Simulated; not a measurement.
# Ti: 5 runs along one coordinate

System: Ti (I4/mmm, 1 atom in the cell).
Method: DFT r2SCAN, scalar-relativistic, plane waves, PAW, no spin polarisation.

The 5 runs differ only in the geometry, by a strain of the cell at fixed fractional positions. Against run 3, the strain is εxx = η and εyy = η. The structure derives from an entry of the Crystallography Open Database.

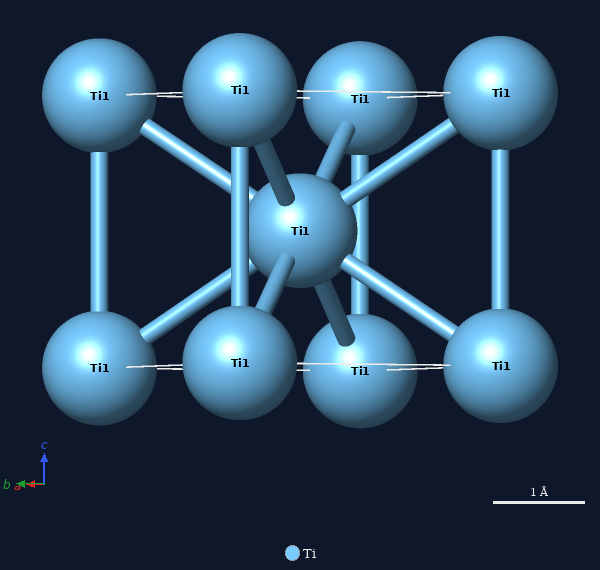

Figure 1. The structure of run 3 (ball-and-stick view of the cell 2 times as large as that of the calculation, set on its symmetry axes, seen at an oblique angle; atoms are numbered from 1 in the order of the input). An atom can appear more than once, as a periodic image.

**Input of run 3**
```yaml
crystal:
  lattice:
    - [-1.641, 1.641, 1.50972]
    - [1.641, -1.641, 1.50972]
    - [1.641, 1.641, -1.50972]
  atoms:
    - { symbol: Ti, position: [0.0, 0.0, 0.0] }
basis:
  ecutwfc: 500
kpoints:
  mp_grid: { grid: [20, 20, 20] }
hamiltonian:
  xc: r2scan
scf:
  occupations: { method: gaussian, width: 0.15 }
output:
  forces: true
  stress: true
  eigenvalues: true
```

Command:
```bash
dft run input.yaml --threads 1 --pin off --max-ram 2560MiB --backend cpu --events-out ev --progress --plain --runs-dir out
```

Run 2 differs from it as follows:
```diff
-    - [-1.641, 1.641, 1.50972]
-    - [1.641, -1.641, 1.50972]
-    - [1.641, 1.641, -1.50972]
+    - [-1.57536, 1.57536, 1.50972]
+    - [1.57536, -1.57536, 1.50972]
+    - [1.57536, 1.57536, -1.50972]
```

**Results, with one run withheld**

| run | strain parameter η (%) | free energy per atom, from the lowest run given (meV) | pressure (GPa) |
| --- | --- | --- | --- |
| 1 | −8.0000 | 333.58 | 34.90 |
| 2 | −4.0000 | ? | ? |
| 3 | 0.0000 | 21.08 | 7.00 |
| 4 | 4.0000 | 0.00 | −2.28 |
| 5 | 8.0000 | 54.43 | −9.07 |

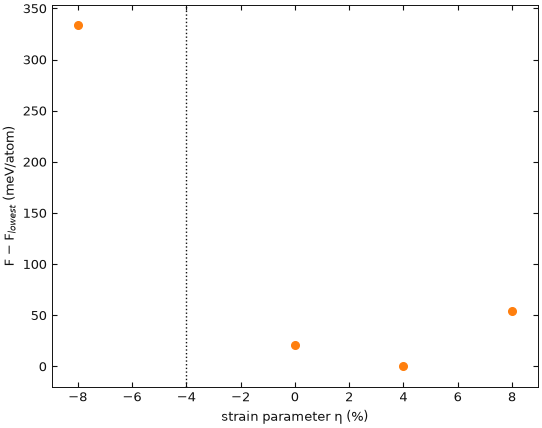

Figure 2. Free energy per atom of the runs given; the dotted line marks run 2.

Estimate the energy of run 2 from the others.

A quadratic polynomial in the coordinate, fitted to the 4 runs given, misses them by at most 3.19 meV per atom. With x = η − 1.0000, it reads F = 8.7932 − 12.006 x + 2.6708 x² (meV per atom). At run 2 it gives 135.59 meV per atom, and the run itself gives 128.92. The fit has its minimum at η = 3.2476 %.

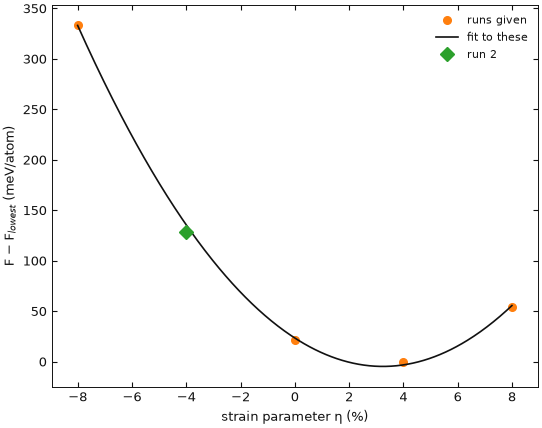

Figure 3. The fit and the withheld run.

**Output, shortened to warnings, some set-up lines, iterations and results (run 2)**
```
Basis set: ecut = 500 eV, 373 PW (Γ), exchange–correlation on 80×80×80 points (64 copies of the dense FFT grid, shifted against one another)
Symmetry: 16 space group operations
k-points: 641 of 8000
Initial density: superposition of atomic densities (neutral atoms: chi_scale 0, normalization atom), corrected by the library's trained network
[...]
SCF iter   1: F=—  HF=-2504.084816 eV  |F-HF|=—  |Δ(HF+E_count)|=         —  Δρ=1.32e-2  dr2=1.99e-2  dr2_τ=1.33e-2  ethr=1.77e-3  ⟨swp⟩=4.7  Hψ=34507  notcnv=0
SCF iter   2: F=—  HF=-2504.126500 eV  |F-HF|=—  |Δ(HF+E_count)|=   4.17e-2  Δρ=4.12e-3  dr2=1.14e-3  dr2_τ=4.37e-4  ethr=1.66e-4  ⟨swp⟩=2.7  Hψ=17459  notcnv=0  defer=37
SCF iter   3: F=—  HF=-2504.126883 eV  |F-HF|=—  |Δ(HF+E_count)|=   3.84e-4  Δρ=2.19e-3  dr2=2.43e-4  dr2_τ=5.70e-5  ethr=9.54e-6  ⟨swp⟩=2.2  Hψ=8617  notcnv=0  defer=37
SCF iter   4: F=—  HF=-2504.127325 eV  |F-HF|=—  |Δ(HF+E_count)|=   4.42e-4  Δρ=1.66e-4  dr2=1.97e-6  dr2_τ=5.07e-7  ethr=2.02e-6  ⟨swp⟩=2.0  Hψ=9613  notcnv=0  defer=37
SCF iter   5: F=—  HF=-2504.127330 eV  |F-HF|=—  |Δ(HF+E_count)|=   5.50e-6  Δρ=3.38e-5  dr2=7.65e-8  dr2_τ=5.20e-9  ethr=1.64e-8  ⟨swp⟩=2.7  Hψ=10208  notcnv=0  defer=37
SCF iter   6: F=-2504.127331 eV  HF=-2504.127331 eV  |F-HF|=1.65e-9  |Δ(HF+E_count)|=   1.67e-7  Δρ=4.85e-6  dr2=1.61e-9  dr2_τ=8.15e-11  ethr=6.37e-10  ⟨swp⟩=2.2  Hψ=22953  …
SCF 1 converged in 6 iterations: F = -2504.127331 eV  dr2 = 1.61e-9
SCF converged after 6 iterations
Free energy (F): -2504.127331 eV
Harris-Foulkes:  -2504.127331 eV  (|F-HF|=1.65e-9)
Internal energy: -2504.107526 eV  (E = F + TS)
E sigma→0 (E₀):  -2504.117428 eV
Entropy (-TS):   -0.019805 eV (-19.805 meV/atom)
Fermi energy:    15.598819 eV
--- Per-component energies (eV) ---
  E_band       = -138.347140
  E_kinetic    = 277.043083
  E_local      = -729.002846  (includes V_loc(G=0)·N_el)
  E_nonlocal   = 8.210604
  E_hartree    = 306.249365
  E_xc         = -94.033594
  E_vxc        = -134.580703  (∫ρ·V_xc dr)
  E_paw        = -1057.736049  (= ΣΔE_a)
  E_vpaw       = -181.808992  (= ΣTr[D̂ρ^β])
  E_aug_tail   = 0.000100  (compensation charges beyond the density's cutoff)
  E_vtau       = 9.293978  (kinetic-family band-sum trace: ∫τ·v_τ [+ j·A + Jᵃ·Aᵃ] dr)
  E_ewald      = -1214.584733
  E_core_change = -0.253457  (= ΣΔE_core)
  E_smearing   = -0.019805  (= −TS)
  E_closure    = -0.000000  (closes the sum)
  Σ components = -2504.127331   (vs F -2504.127331, Δ=0.00e0)
--- Forces (eV/Å), atoms counted from 1 ---
  atom   1  Ti     0.00000000     0.00000000     0.00000000
  max |Σ_I F_I| component: 9.86e-32 eV/Å
--- Stress (GPa, compression-positive) ---
       19.648166      -0.000000       0.000000
       -0.000000      19.648166       0.000000
        0.000000       0.000000      18.102325
  P = ⅓ Tr σ = 19.1329 GPa (191.329 kbar)
```

Cost: 5 timed runs behind this (r2SCAN single point) took 6.5 to 21 s of wall time each (median 17 s), on one thread of Intel Xeon Platinum 8259CL (Skylake/Cascade Lake). The hosts were shared, and the program was a development build.
